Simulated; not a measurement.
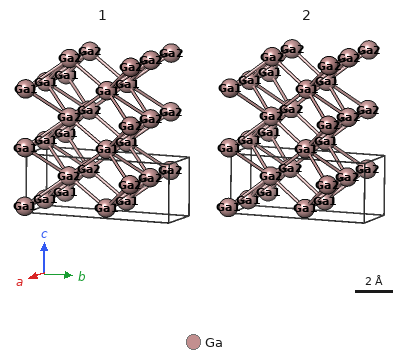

Two geometries of crystalline Ga (set up in C2/c), drawn at one scale. One is the start of a relaxation, the other its converged end. A ball-and-stick model of the conventional cell (2 times the calculation's cell), repeated 2 × 1 × 3 with one cell outlined, seen slightly off an axis. Lengths and directions refer to the drawn axes.

Theory: DFT, RPBE, plane waves (420 eV) with PAW, scalar-relativistic. Settings: plane-wave cutoff 420 eV; k-point mesh 12 × 12 × 10; occupations fermi dirac; smearing width 0.1 eV; no spin polarisation; cell and atoms relaxed; force threshold 0.01 eV/Å; at most 60 steps.

### Which of the two is the end point?

Structure 1 is the relaxed one. Phase: beta-Ga. After 11 accepted moves (13 points after the start) the energy has fallen by 20.1 meV per atom. The largest force component goes from 0.19 to under 0.0001 eV/Å. Pressure: 3.79 GPa at the start and 0.00 GPa at the end. The line search rejected the trial step at point 7 of the run, counted from 0. At 1 point the geometry stayed and the basis and grid were re-selected for the new cell (energy shift of 0.5 meV per atom at most each time). The largest moves relative to the cell, 0.012 Å, are those of Ga1 and Ga2. Ga1 goes along +b. Cell: a 2.766 → 2.821 Å (+2.0 %), b 8.053 → 8.592 Å (+6.7 %), c 3.332 → 3.286 Å (−1.4 %), β 92.0° → 90.0°. Volume +7.4 %. Some distances before and after: Ga1–Ga2 2.688 → 2.806 Å, Ga1–Ga2 (another image) 2.863 → 2.962 Å, Ga1–Ga1 2.766 → 2.821 Å, Ga1–Ga2 (another image) 2.920 → 2.963 Å. The space group (tolerance 0.01 Å) goes from C2/c (No. 15) to Cmcm (No. 63).

Timing: the RPBE relaxation behind this (2 atoms in its input) took 78 s on 2 threads (processor not recorded). The program was a development build.
